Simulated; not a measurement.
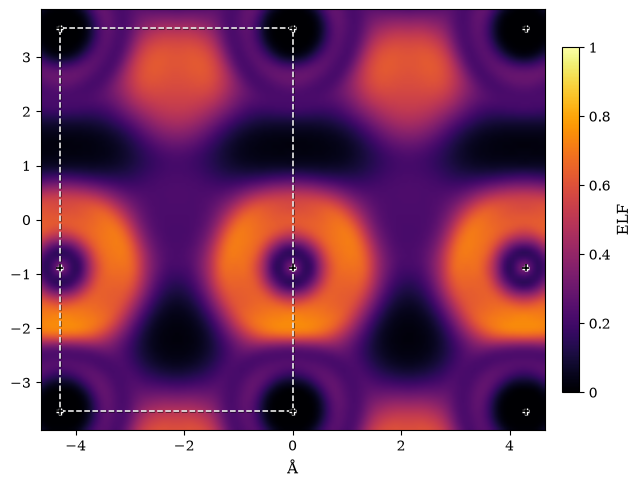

The electron localisation function on a plane through atoms (crosses mark nuclei in the plane).

Theory: DFT PBEsol, scalar-relativistic, plane waves, PAW.

Candidates:
A. SnAs, a = 5.72 Å, b = 5.72 Å, c = 5.72 Å, α = 90.00°, β = 90.00°, γ = 90.00°. Space group Fm-3m; computed without spin polarisation.
B. InAs, a = 4.29 Å, b = 4.29 Å, c = 7.06 Å, α = 90.00°, β = 90.00°, γ = 120.00°. Space group P6₃mc; a cell that goes back to a database of computed crystals (as listed there, or changed since), not necessarily the ambient phase.
C. LiH, a = 3.98 Å, b = 3.98 Å, c = 3.98 Å, α = 90.00°, β = 90.00°, γ = 90.00°. Space group Fm-3m.

Question: Which candidate gave the map?

Answer: Candidate B: InAs on the (100) plane of the conventional cell, which holds In and As. In–As (2.64 Å): the ELF peaks at about 0.75 between the atoms.

Run times: 3 timed runs behind this (PBEsol cell relaxation; inputs of 2 to 4 atoms) needed 3.5 to 57 s of wall time each, on 1 to 2 threads of various Arm Neoverse and Intel Xeon processors. The hosts were shared, and the program was a development build.
